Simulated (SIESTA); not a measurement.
**TaS$_{2}$: 7 runs along one coordinate**

System: TaS$_{2}$ (P6₃/mmc, 6 atoms in the cell).
Method: Kohn-Sham DFT of a periodic cell, LDA, spin-orbit coupling, PseudoDojo 0.4 standard NC, numerical atomic orbitals (SIESTA 5.4.2).

The 7 runs differ only in the geometry, by an even scaling of the cell at fixed fractional positions. The structure derives from a Materials Project entry.

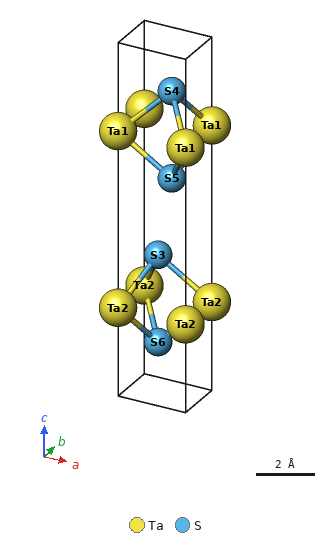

Figure 1. The structure of run 4 (ball-and-stick view of the cell of the calculation, seen slightly off an axis; atoms are numbered from 1 in the order of the input).

## Input of run 4
```
SystemName                      TaS2
SystemLabel                     TaS2
NumberOfSpecies                 2
NumberOfAtoms                   6
%block ChemicalSpeciesLabel
  1  73 Ta
  2  16 S
%endblock ChemicalSpeciesLabel

LatticeConstant                 1.0 Ang
%block LatticeVectors
     3.3385202152     0.0000000000     0.0000000000
    -1.6692601076     2.8912433174     0.0000000000
     0.0000000000     0.0000000000    12.5510734900
%endblock LatticeVectors
AtomicCoordinatesFormat         Fractional
%block AtomicCoordinatesAndAtomicSpecies
     0.0000000000     0.0000000000     0.7500000000  1  Ta
     0.0000000000     0.0000000000     0.2500000000  1  Ta
     0.3333333333     0.6666666667     0.3734672200  2  S
     0.6666666667     0.3333333333     0.8734672200  2  S
     0.6666666667     0.3333333333     0.6265327800  2  S
     0.3333333333     0.6666666667     0.1265327800  2  S
%endblock AtomicCoordinatesAndAtomicSpecies

%block kgrid.MonkhorstPack
    7   0   0  0.0
    0   7   0  0.0
    0   0   2  0.0
%endblock kgrid.MonkhorstPack
XC.Functional                   LDA
XC.Authors                      PW92
PAO.BasisSize                   DZP
PAO.EnergyShift                 0.002 Ry
Mesh.Cutoff                     800 Ry
Spin                            spin-orbit
%block DM.InitSpin
    1   0.000     0.00     0.00
    2   0.000     0.00     0.00
    3   0.000     0.00     0.00
    4   0.000     0.00     0.00
    5   0.000     0.00     0.00
    6   0.000     0.00     0.00
%endblock DM.InitSpin
WriteOrbMom                     true
OccupationFunction              FD
ElectronicTemperature           0.05 eV
MaxSCFIterations                120
SCF.MustConverge                false
SCF.Mixer.Method                Pulay
SCF.Mixer.Weight                0.25
SCF.Mixer.History               8
SCF.DM.Tolerance                5.0e-05
SCF.H.Tolerance                 1.0e-03 eV
WriteForces                     true
Charge.Mulliken                 end
```

Command:
```bash
siesta TaS2.fdf > TaS2.out 2>&1
```

Run 6 differs from it as follows:
```diff
-     3.3385202152     0.0000000000     0.0000000000
-    -1.6692601076     2.8912433174     0.0000000000
-     0.0000000000     0.0000000000    12.5510734900
+     3.3824531509     0.0000000000     0.0000000000
+    -1.6912265754     2.9292903558     0.0000000000
+     0.0000000000     0.0000000000    12.7162381344
```

## Results, with one run withheld

```tsv
run	volume per atom (Å³)	free energy per atom, from the lowest run given (meV)	pressure (GPa)
1	18.980	4.04	3.30
2	19.384	0.00	−0.02
3	19.788	3.82	−2.94
4	20.191	14.62	−5.56
5	20.595	31.66	−7.89
6	20.999	?	?
7	21.403	81.64	−11.77
```

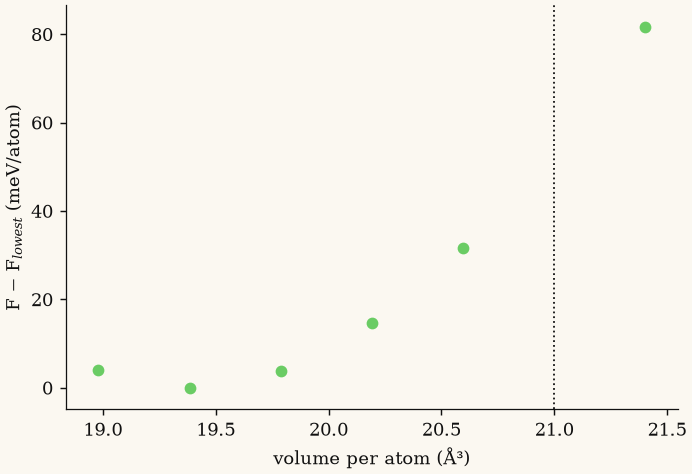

Figure 2. Free energy per atom of the runs given; the dotted line marks run 6.

What should run 6 give?

A cubic polynomial in V^(−2/3) (the Birch–Murnaghan form), fitted to the 6 runs given, misses them by at most 0.01 meV per atom. With x = V^(−2/3) − 0.13558 Å⁻², it reads F = 9.5605 − 6326.4 x + 1.0373e+06 x² + 2.7732e+06 x³ (meV per atom). At run 6 it gives 54.20 meV per atom, and the run itself gives 54.22. The slope of the fit gives a pressure −dF/dV of −9.95 GPa there, and the run prints −9.95 GPa. The fit has its minimum at 19.382 Å³ per atom, where V d²F/dV² gives 150 GPa. Cell shape and fractional positions are held, so this is the stiffness under even scaling; the relaxed bulk modulus wasn't computed and can be far lower in a crystal of layers, chains or molecules like this one.

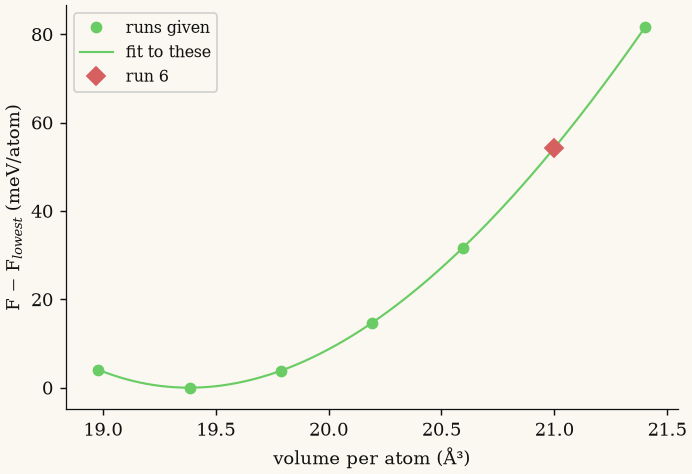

Figure 3. The fit and the withheld run.

## Some lines of the output (run 6)
```
[...]
outcell: Cell volume (Ang**3)        :    125.9949
stepf: Fermi-Dirac step function
siesta: Etot    =     -4730.141322
siesta: FreeEng =     -4730.180311
        iscf     Eharris(eV)        E_KS(eV)     FreeEng(eV)     dDmax    Ef(eV) dHmax(eV)
siesta: E_KS(eV) =            -4742.0595
siesta: E_KS - E_eggbox =     -4742.0595
siesta: Etot    =     -4742.059459
siesta: FreeEng =     -4742.102236
siesta:         Fermi =      -5.765071
siesta: Cell volume =        125.994870 Ang**3
    Orbital volume contribution        =           5.449632 eV
```

Notes on the run: xc_check: WARNING: Pseudopotential generated with GGA PBE functional. With a small basis of atomic orbitals these values can differ much from converged plane-wave results.

Run times: 7 timed runs behind this (LDA single point with spin-orbit coupling; inputs of 6 atoms) needed 5 to 6.3 min of wall time each (median 5.6 min), on one thread of Arm Neoverse V1. Launch command of the longest: `siesta < TaS2.fdf > TaS2.out 2>&1`. The hosts were shared with other jobs.
